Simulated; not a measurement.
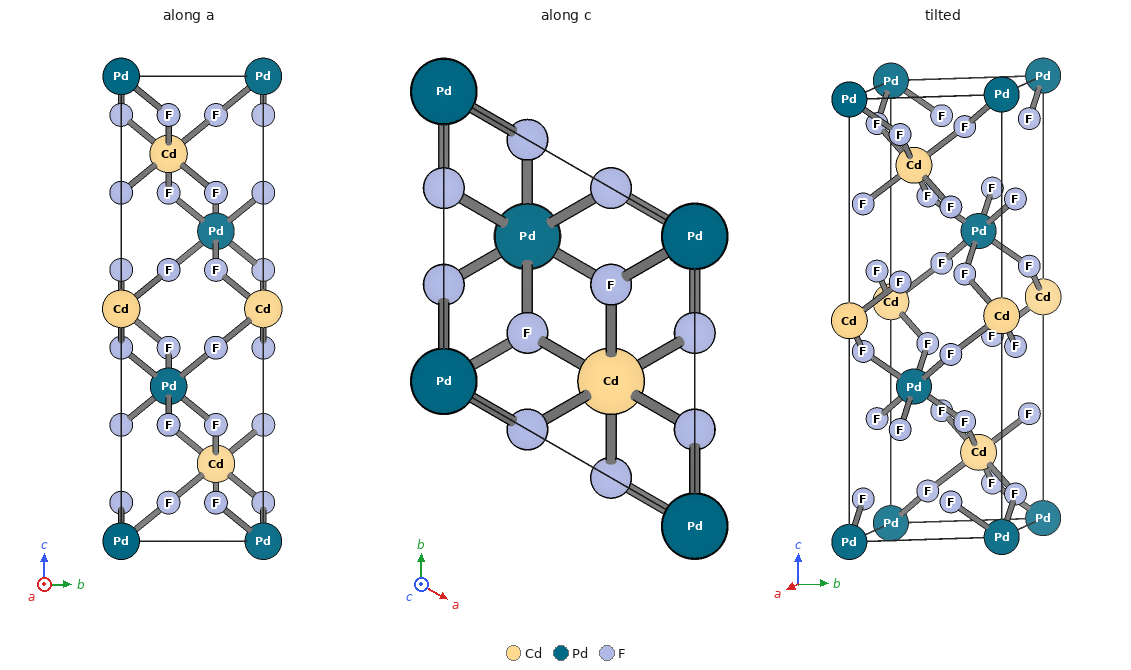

Shown here is a ball-and-stick view of the crystal, taken along the a axis, along the c axis and slightly off an axis. Lines trace the edges of the conventional unit cell.

Q: Read off the composition.

A: CdPdF₆. The cell holds 3 Cd, 3 Pd, 18 F, counting shared atoms by their share.

Q: Give the crystal system and centring.

A: Rhombohedral (trigonal R) lattice; the crystal system is trigonal.

Q: What are the neighbours of Pd?

A: Six F in an octahedral arrangement.

Q: What kind of network do the bonds form?

A: The bonds build a three-dimensional framework.

Origin of the cell: a structure as deposited in the Crystallography Open Database. Earlier steps of the study may have refined or changed the cell and positions. It was run through an electronic-structure code as a DFT input.

At this level of theory the cell isn't at rest (force components up to 2.0 eV/Å), so its distances can differ from those at equilibrium, the more so the softer the solid.

The PBE single point behind this (8 atoms in its input) needed 3.2 s (wall time) on 4 threads of Arm Neoverse V1, with a peak memory of 0.53 GiB. The host was shared, and the program was a development build.
